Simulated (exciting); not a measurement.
# Ir: 7 runs along one coordinate

System: Ir (1 atom in the cell).
Method: Kohn-Sham DFT of a periodic cell, PBEsol, all-electron LAPW+lo, shipped species files, no spin polarisation (exciting sodium).

The 7 runs differ only in the geometry, by an even scaling of the cell at fixed fractional positions. The structure derives from an entry of the Crystallography Open Database.

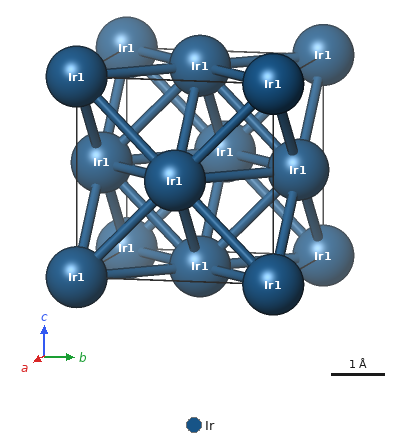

Figure 1. The structure of run 4 (ball-and-stick view of the cell 4 times as large as that of the calculation, set on its symmetry axes, seen slightly off an axis; atoms are numbered from 1 in the order of the input).

### Input of run 4
```
<input>
  <title>Ir</title>
  <structure speciespath="./" tshift="false">
    <crystal scale="1">
      <basevect>0.000000000000 3.619959364333 3.619959364333</basevect>
      <basevect>3.619959364333 0.000000000000 3.619959364333</basevect>
      <basevect>3.619959364333 3.619959364333 0.000000000000</basevect>
    </crystal>
    <species speciesfile="Ir.xml" rmt="2.3">
      <atom coord="0.000000000000 0.000000000000 0.000000000000"/>
    </species>
  </structure>
  <groundstate do="fromscratch" ngridk="12 12 12" rgkmax="9" gmaxvr="14" lmaxapw="10" lmaxmat="10" lmaxvr="8" xctype="GGA_PBE_SOL" stype="Fermi Dirac" swidth="0.00183747" nempty="12" ValenceRelativity="iora*" epsengy="1e-05" epspot="1e-05" maxscl="60" tforce="true" outputlevel="normal"/>
</input>
```

Command:
```bash
OMP_NUM_THREADS=1 exciting_smp
```

Lattice vectors (Å) and fractional positions of run 4:
```
   0.000000    1.915600    1.915600
   1.915600    0.000000    1.915600
   1.915600    1.915600    0.000000
Ir  0.000000  0.000000  0.000000
```

Run 5 has the same physical settings and fractional positions; its lattice vectors (Å) are:
```
   0.000000    1.928286    1.928286
   1.928286    0.000000    1.928286
   1.928286    1.928286    0.000000
```

### Results, with one run withheld

| run | volume per atom (Å³) | free energy per atom, from the lowest run given (meV) |
| --- | --- | --- |
| 1 | 13.215 | 71.26 |
| 2 | 13.496 | 30.09 |
| 3 | 13.778 | 6.59 |
| 4 | 14.059 | 0.00 |
| 5 | 14.340 | ? |
| 6 | 14.621 | 27.97 |
| 7 | 14.902 | 55.87 |

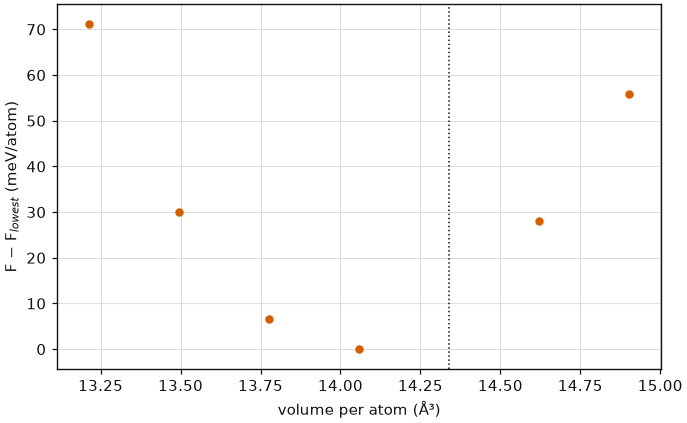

Figure 2. Free energy per atom of the runs given; the dotted line marks run 5.

What should run 5 give?

A cubic polynomial in V^(−2/3) (the Birch–Murnaghan form), fitted to the 6 runs given, misses them by at most 0.63 meV per atom. With x = V^(−2/3) − 0.17223 Å⁻², it reads F = 0.69753 + 1005.9 x + 1.344e+06 x² + 1.418e+07 x³ (meV per atom). At run 5 it gives 8.16 meV per atom, and the run itself gives 6.09. The fit has its minimum at 14.037 Å³ per atom, where V d²F/dV² gives 398 GPa: the bulk modulus at this level, since symmetry fixes the shape and the positions.

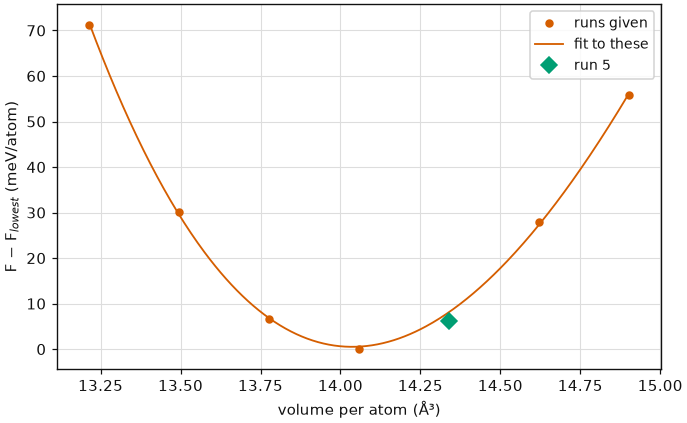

Figure 3. The fit and the withheld run.

### Some lines of the output (run 5)
```
[...]
 DOS at Fermi energy (states/Ha/cell)       :        15.40834727
 Absolute change in total energy   (target) :  0.253336E-04  ( 0.100000E-04)
 Total energy                               :    -17853.10035226
 Fermi energy                               :         0.56344782
 DOS at Fermi energy (states/Ha/cell)       :        15.40834531
 Absolute change in total energy   (target) :  0.797369E-04  ( 0.100000E-04)
 Total energy                               :    -17853.10035009
 DOS at Fermi energy (states/Ha/cell)       :        15.40834608
 Absolute change in total energy   (target) :  0.217311E-05  ( 0.100000E-04)
 Total energy                               :    -17853.10035044
 DOS at Fermi energy (states/Ha/cell)       :        15.40834568
 Absolute change in total energy   (target) :  0.352295E-06  ( 0.100000E-04)
 Total energy                               :    -17853.10035047
 DOS at Fermi energy (states/Ha/cell)       :        15.40834571
```

Notes: Spin–orbit coupling is left out, which matters for Ir.

Wall-clock times: PBEsol equation of state (6 runs), 36 to 48 s each; PBEsol single point, 47 s. They ran on one thread of Arm Neoverse V1. Each time covers all that its run computed. The hosts were shared, so the times are rough.
